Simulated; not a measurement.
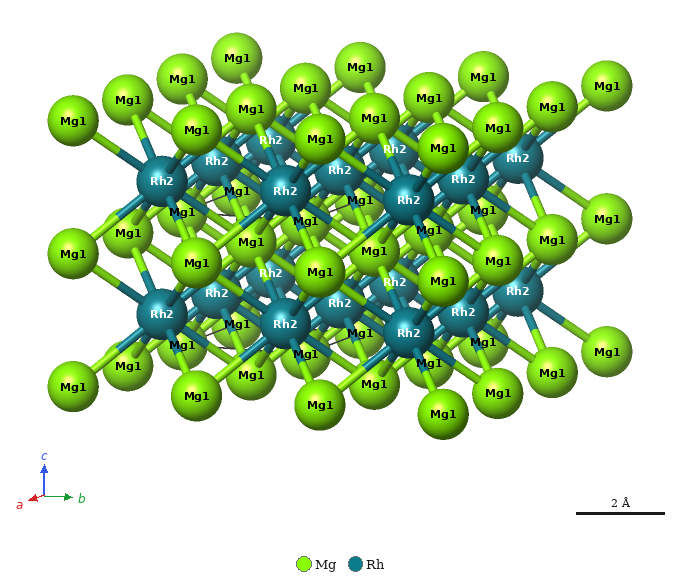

The structure as given in the input (ball-and-stick view of the cell of the calculation, repeated 3 × 3 × 2, seen slightly off an axis; atoms are numbered from 1 in the order of the input). An atom can appear more than once, as a periodic image. Near neighbours in the periodic cell (some may lie outside the picture): Mg has 8 Rh at 2.68 Å; Rh has 8 Mg at 2.68 Å.

**MgRh: a changed input and its effect**

System: MgRh (2 atoms in the cell).
Method of run 1: DFT, r2SCAN, PAW with the program's default frozen-core files, scalar-relativistic; relaxation of cell and atoms, no spin polarisation.

The structure derives from an entry of the Crystallography Open Database. Text and figures count atoms from 1; the logs count them from 0 in places.

**Input file, run 1**
```yaml
crystal:
  lattice:
    - [3.09137671854, 0.0, 0.0]
    - [0.0, 3.09137671854, 0.0]
    - [0.0, 0.0, 3.09137671854]
  atoms:
    - { symbol: Mg, position: [0.0, 0.0, 0.0] }
    - { symbol: Rh, position: [0.5, 0.5, 0.5] }
kpoints:
  mp_grid: { grid: [16, 16, 16] }
scf:
  occupations: { method: fermi_dirac, width: 0.1 }
hamiltonian:
  xc: r2scan
  pseudopotentials: { kind: paw }
relax:
  f_tol: 0.002
  max_steps: 80
  cell: { p_target: 20 }
output:
  forces: true
  stress: true
```

Command:
```bash
dft run input.yaml --threads 1 --pin off --max-ram 2560MiB --backend cpu --events-out ev --progress --plain --runs-dir out
```

Hardware: 1 thread of Arm Neoverse V2, 24 GiB of memory available, shared host.

**Output, shortened to warnings, some set-up lines, iterations and results (run 1)**
```
Basis set: ecut = 500 eV, 739 PW (Γ), exchange–correlation on 96×96×96 points (64 copies of the dense FFT grid, shifted against one another)
Symmetry: 48 space group operations
k-points: 165 of 4096
Initial density: superposition of atomic densities (neutral atoms: chi_scale 0, normalization atom), corrected by the library's trained network
[...]
SCF iter   1: F=—  HF=-8342.599116 eV  |F-HF|=—  |Δ(HF+E_count)|=         —  Δρ=1.04e-2  dr2=2.28e-2  dr2_τ=1.53e-2  ethr=1.77e-3  ⟨swp⟩=4.9  Hψ=13188  notcnv=0
SCF iter   2: F=—  HF=-8342.629071 eV  |F-HF|=—  |Δ(HF+E_count)|=   3.00e-2  Δρ=5.95e-3  dr2=8.18e-3  dr2_τ=4.43e-4  ethr=8.46e-5  ⟨swp⟩=2.0  Hψ=6448  notcnv=0  defer=11
SCF iter   3: F=—  HF=-8342.628675 eV  |F-HF|=—  |Δ(HF+E_count)|=   3.96e-4  Δρ=2.76e-3  dr2=2.42e-3  dr2_τ=1.74e-4  ethr=3.03e-5  ⟨swp⟩=2.0  Hψ=3812  notcnv=0  defer=11
SCF iter   4: F=—  HF=-8342.628730 eV  |F-HF|=—  |Δ(HF+E_count)|=   5.49e-5  Δρ=2.46e-3  dr2=2.33e-3  dr2_τ=1.94e-4  ethr=8.96e-6  ⟨swp⟩=2.2  Hψ=4615  notcnv=0  defer=11
SCF iter   5: F=—  HF=-8342.628287 eV  |F-HF|=—  |Δ(HF+E_count)|=   4.43e-4  Δρ=3.62e-4  dr2=4.21e-5  dr2_τ=4.17e-7  ethr=8.61e-6  ⟨swp⟩=2.1  Hψ=3342  notcnv=0  defer=11
[... 33 lines ...]
SCF iter   4: F=—  HF=-8342.441392 eV  |F-HF|=—  |Δ(HF+E_count)|=   6.04e-8  Δρ=8.64e-6  dr2=3.83e-9  dr2_τ=3.59e-9  ethr=1.12e-9  ⟨swp⟩=2.0  Hψ=3701  notcnv=0
SCF iter   5: F=—  HF=-8342.441392 eV  |F-HF|=—  |Δ(HF+E_count)|=   9.56e-9  Δρ=9.93e-7  dr2=9.36e-11  dr2_τ=6.10e-11  ethr=1.42e-11  ⟨swp⟩=2.0  Hψ=5053  notcnv=0
SCF iter   6: F=-8342.441392 eV  HF=-8342.441392 eV  |F-HF|=3.64e-12  |Δ(HF+E_count)|=  1.06e-10  Δρ=1.19e-7  dr2=1.61e-12  dr2_τ=2.57e-13  ethr=1.00e-12  ⟨swp⟩=5.4  Hψ=12609 …
SCF 5 converged in 6 iterations: F = -8342.441392 eV  dr2 = 1.61e-12
relax step   5: F+E_penalty+E_count = -8342.44139159 eV  Δ(F+E_penalty+E_count) = +1.104e-3 eV  max|allowed force component| = 8.579e-30 eV/Å  Δτ_max = 0.0000 Å  P = +19.986 …
basis re-selected at this cell: Δ(F+E_penalty+E_count) = +1.104e-3 eV, ΔP = -0.001 GPa vs the last step (what re-selecting the basis moved, of the pressure what is left beyond the Pulay correction that the steps carried, after the strain that the cell walked since its last selection, with what the …
SCF converged after 6 iterations
Free energy (F): -8342.441392 eV
Harris-Foulkes:  -8342.441392 eV  (|F-HF|=3.64e-12)
Internal energy: -8342.408897 eV  (E = F + TS)
E sigma→0 (E₀):  -8342.425144 eV
Entropy (-TS):   -0.032494 eV (-16.247 meV/atom)
Fermi energy:    16.214909 eV
--- Per-component energies (eV) ---
  E_band       = -433.881530
  E_kinetic    = 657.328665
  E_local      = -3044.619804  (includes V_loc(G=0)·N_el)
  E_nonlocal   = 453.779895
  E_hartree    = 1075.749126
  E_xc         = -246.890265
  E_vxc        = -358.643339  (∫ρ·V_xc dr)
  E_paw        = -3900.811400  (= ΣΔE_a)
  E_vpaw       = -317.882336  (= ΣTr[D̂ρ^β])
  E_aug_tail   = 0.000597  (compensation charges beyond the density's cutoff)
  E_vtau       = 24.656490  (kinetic-family band-sum trace: ∫τ·v_τ [+ j·A + Jᵃ·Aᵃ] dr)
  E_ewald      = -3336.549543
  E_core_change = -0.396168  (= ΣΔE_core)
  E_smearing   = -0.032494  (= −TS)
  E_closure    = 0.000000  (closes the sum)
  Σ components = -8342.441392   (vs F -8342.441392, Δ=0.00e0)
--- Forces (eV/Å), atoms counted from 1 ---
  atom   1  Mg     0.00000000     0.00000000    -0.00000000
  atom   2  Rh    -0.00000000    -0.00000000     0.00000000
  max |Σ_I F_I| component: 1.65e-29 eV/Å
--- Stress (GPa, compression-positive) ---
       19.985559      -0.000000      -0.000000
       -0.000000      19.985559      -0.000000
       -0.000000      -0.000000      19.985559
  P = ⅓ Tr σ = 19.9856 GPa (199.856 kbar)
--- Relaxed structure (4 steps of the walk, 4 accepted, 1 SCFs on fresh bases) ---
  F+E_penalty+E_count = -8342.44139159 eV   max|allowed force component| = 8.579e-30 eV/Å   (the final SCF, on the basis selected at the relaxed cell)
  cell:  # Å, volume = 26.1984 Å³
    - [2.9700137615977686, -1.63704045272915e-33, 7.5432256155166735e-34]
    - [-1.63704045272915e-33, 2.9700137615977686, 3.209883240645393e-35]
    - [4.975319023000359e-34, 3.209883240645393e-35, 2.9700137615977686]
  atoms:
    - { symbol: Mg, position: [5.19167272852013e-36, 9.085427274913038e-36, 1.0383345457040776e-35] }
[...]
```

The input of run 2 differs as follows (lines with − go, lines with + come):
```diff
+  algorithm: density_mixing
+  dispersion: d3bjatm
```

Predict how the results change.

The total energies belong to different models, so their difference says nothing on which is more stable or more accurate. The volume per atom goes from 13.10 to 13.01 Å³. The number of SCF iterations is the same.

**Output, shortened to warnings, some set-up lines, iterations and results (run 2)**
```
Basis set: ecut = 500 eV, 739 PW (Γ), exchange–correlation on 96×96×96 points (64 copies of the dense FFT grid, shifted against one another)
Symmetry: 48 space group operations
k-points: 165 of 4096
Initial density: superposition of atomic densities (neutral atoms: chi_scale 0, normalization atom), corrected by the library's trained network
[...]
SCF iter   1: F=—  HF=-8342.962110 eV  |F-HF|=—  |Δ(HF+E_count)|=         —  Δρ=1.04e-2  dr2=2.28e-2  dr2_τ=1.53e-2  ethr=1.77e-3  ⟨swp⟩=4.9  Hψ=13188  notcnv=0
SCF iter   2: F=—  HF=-8342.992065 eV  |F-HF|=—  |Δ(HF+E_count)|=   3.00e-2  Δρ=5.95e-3  dr2=8.18e-3  dr2_τ=4.43e-4  ethr=8.46e-5  ⟨swp⟩=2.0  Hψ=6448  notcnv=0  defer=11
SCF iter   3: F=—  HF=-8342.991670 eV  |F-HF|=—  |Δ(HF+E_count)|=   3.96e-4  Δρ=2.76e-3  dr2=2.42e-3  dr2_τ=1.74e-4  ethr=3.03e-5  ⟨swp⟩=2.0  Hψ=3812  notcnv=0  defer=11
SCF iter   4: F=—  HF=-8342.991724 eV  |F-HF|=—  |Δ(HF+E_count)|=   5.49e-5  Δρ=2.46e-3  dr2=2.33e-3  dr2_τ=1.94e-4  ethr=8.96e-6  ⟨swp⟩=2.2  Hψ=4615  notcnv=0  defer=11
SCF iter   5: F=—  HF=-8342.991281 eV  |F-HF|=—  |Δ(HF+E_count)|=   4.43e-4  Δρ=3.62e-4  dr2=4.21e-5  dr2_τ=4.17e-7  ethr=8.61e-6  ⟨swp⟩=2.1  Hψ=3342  notcnv=0  defer=11
[... 33 lines ...]
SCF iter   4: F=—  HF=-8342.811802 eV  |F-HF|=—  |Δ(HF+E_count)|=   7.86e-8  Δρ=9.15e-6  dr2=4.02e-9  dr2_τ=3.99e-9  ethr=1.25e-9  ⟨swp⟩=2.0  Hψ=3745  notcnv=0
SCF iter   5: F=—  HF=-8342.811802 eV  |F-HF|=—  |Δ(HF+E_count)|=   1.08e-8  Δρ=1.00e-6  dr2=9.47e-11  dr2_τ=7.18e-11  ethr=1.49e-11  ⟨swp⟩=2.0  Hψ=5039  notcnv=0
SCF iter   6: F=-8342.811802 eV  HF=-8342.811802 eV  |F-HF|=7.28e-12  |Δ(HF+E_count)|=  1.18e-10  Δρ=1.43e-7  dr2=2.44e-12  dr2_τ=3.05e-13  ethr=1.00e-12  ⟨swp⟩=5.4  Hψ=12636 …
SCF 5 converged in 6 iterations: F = -8342.811802 eV  dr2 = 2.44e-12
relax step   5: F+E_penalty+E_count = -8342.81180192 eV  Δ(F+E_penalty+E_count) = +1.164e-3 eV  max|allowed force component| = 2.912e-29 eV/Å  Δτ_max = 0.0000 Å  P = +19.985 …
basis re-selected at this cell: Δ(F+E_penalty+E_count) = +1.164e-3 eV, ΔP = -0.002 GPa vs the last step (what re-selecting the basis moved, of the pressure what is left beyond the Pulay correction that the steps carried, after the strain that the cell walked since its last selection, with what the …
SCF converged after 6 iterations
Free energy (F): -8342.811802 eV
Harris-Foulkes:  -8342.811802 eV  (|F-HF|=7.28e-12)
Internal energy: -8342.779600 eV  (E = F + TS)
E sigma→0 (E₀):  -8342.795701 eV
Entropy (-TS):   -0.032202 eV (-16.101 meV/atom)
Fermi energy:    16.354545 eV
--- Per-component energies (eV) ---
  E_band       = -430.346464
  E_kinetic    = 657.622128
  E_local      = -3033.091933  (includes V_loc(G=0)·N_el)
  E_nonlocal   = 453.801323
  E_hartree    = 1071.651460
  E_xc         = -247.015633
  E_vxc        = -358.823882  (∫ρ·V_xc dr)
  E_paw        = -3900.788600  (= ΣΔE_a)
  E_vpaw       = -317.821106  (= ΣTr[D̂ρ^β])
  E_aug_tail   = 0.000662  (compensation charges beyond the density's cutoff)
  E_vtau       = 24.663364  (kinetic-family band-sum trace: ∫τ·v_τ [+ j·A + Jᵃ·Aᵃ] dr)
  E_ewald      = -3344.169330
  E_disp       = -0.393508  (pairwise vdW)
  E_core_change = -0.396168  (= ΣΔE_core)
  E_smearing   = -0.032202  (= −TS)
  E_closure    = 0.000000  (closes the sum)
  Σ components = -8342.811802   (vs F -8342.811802, Δ=0.00e0)
--- Forces (eV/Å), atoms counted from 1 ---
  atom   1  Mg     0.00000000     0.00000000    -0.00000000
  atom   2  Rh     0.00000000     0.00000000    -0.00000000
  max |Σ_I F_I| component: 5.96e-29 eV/Å
--- Stress (GPa, compression-positive) ---
       19.984814      -0.000000      -0.000000
       -0.000000      19.984814      -0.000000
       -0.000000      -0.000000      19.984814
  P = ⅓ Tr σ = 19.9848 GPa (199.848 kbar)
--- Relaxed structure (4 steps of the walk, 4 accepted, 1 SCFs on fresh bases) ---
  F+E_penalty+E_count = -8342.81180192 eV   max|allowed force component| = 2.912e-29 eV/Å   (the final SCF, on the basis selected at the relaxed cell)
  cell:  # Å, volume = 26.0198 Å³
    - [2.963246499425232, -1.147533258530728e-33, -2.5679065925163143e-34]
    - [-1.147533258530728e-33, 2.963246499425232, 9.62964972193618e-35]
    - [-3.851859888774472e-34, 9.62964972193618e-35, 2.963246499425232]
  atoms:
[...]
```

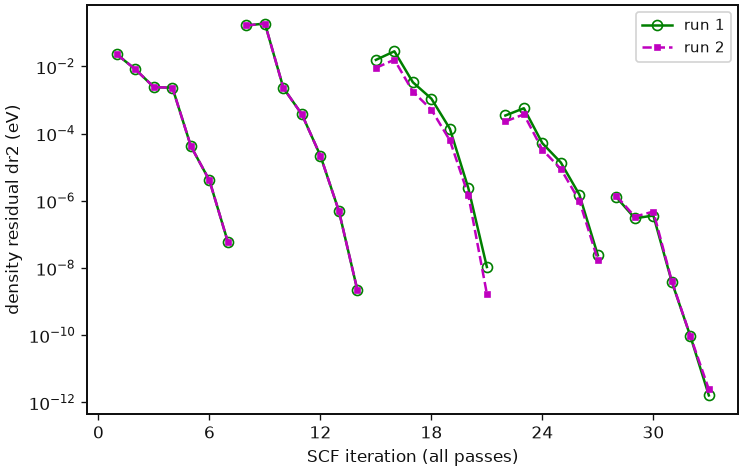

Convergence of the two runs: density residual dr2 against the SCF iteration. A break in a curve parts two SCF passes. Run 1 takes 33 iterations in all, and run 2 takes 33.

**The two runs side by side**

| quantity | run 1 | run 2 |
| --- | --- | --- |
| outcome | converged | converged |
| free energy per atom (eV) | −4171.2207 | −4171.4059 |
| energy per atom, smearing taken to zero (eV) | −4171.2126 | −4171.3979 |
| pressure (GPa) | 19.99 | 19.98 |
| volume per atom (Å³) | 13.10 | 13.01 |
| largest force (eV/Å) | 0.000 | 0.000 |
| SCF iterations | 33 | 33 |
| irreducible k-points | 165 | 165 |
| wall time (shared host) | 45 s | 46 s |

For both runs: The cell was relaxed to the target pressure of the input; what is minimised is then the enthalpy E + pV.
